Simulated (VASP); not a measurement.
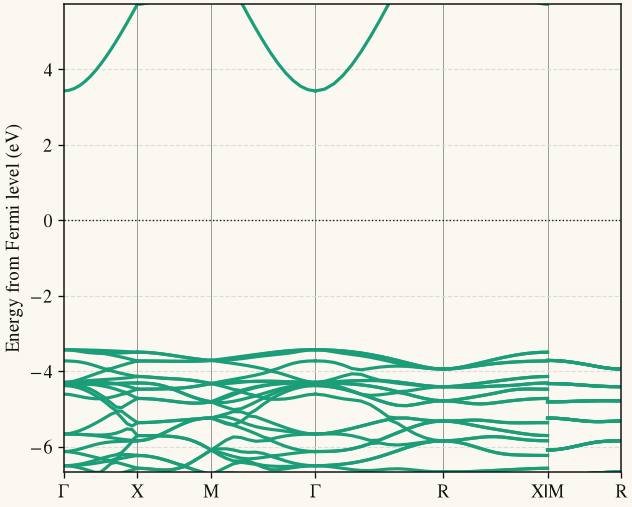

Band structure of MgF2, space group Pa-3, 12 atoms in the cell (cubic a = 4.937 Å). VASP 6.6.1; PBEsol, VASP PAW PBE potentials, release 64 (Mg, F), no spin polarisation, no spin-orbit coupling, 4×4×4 k mesh, 520 eV cutoff. Energies are counted from the Fermi level, put mid-gap where there is a gap.

An insulator. The gap along this path is 6.86 eV and direct: both edges lie at Γ. At X the top valence band lies only 0.07 eV lower. Three bands meet at the valence-band top at Γ: it is triply degenerate (spin aside).

The PAW data sets were made with another functional. LDA, GGA and most meta-GGA functionals understate gaps. The usual form of MgF2 is rutile. The cell was derived from a database entry in an earlier step, so it needn't be the measured one.

Timing: the PBEsol band structure behind this (12 atoms in its input) took 2.7 min of wall time on one MPI rank of AMD EPYC 9R45 (Zen 5). The command was `mpirun -np 1 vasp_std > vasp.out`. The host was shared with other jobs.
